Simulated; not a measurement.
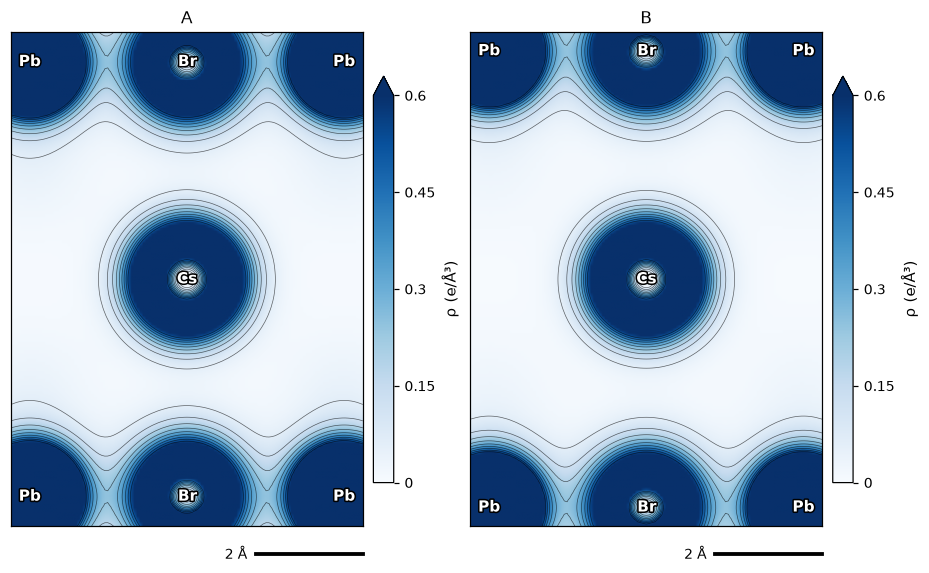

CsPbBr$_{3}$. The valence electron density of two cells that differ in size and shape, on the (11̄0) plane of each (indices in the axes of the calculation cell), at one length scale and on one colour scale: B has 42.6 Å³ an atom and A 38.6.

Space group P4/mmm.

The calculation used DFT PBE, scalar-relativistic, plane waves, PAW.

Core electrons are frozen (PAW), and the valence fields are smoothed inside the atomic spheres.

### What changes from the larger cell to the smaller?

From the larger cell to the smaller, one Pb–Br contact goes from 2.94 to 2.94 Å; Cs–Br goes from 4.26 to 4.06 Å, and the density at its midpoint from 0.02 to 0.03 e/Å³; the pressure goes from 0.4 to 2.9 GPa; the Kohn–Sham gap goes from 1.5 eV to 1.2 eV.

Of two timed runs behind this (PBE single point; inputs of 5 atoms), the shorter took 32 s of wall time and the longer 33 s, on one thread of Arm Neoverse N1. The hosts were shared, and the program was a development build.
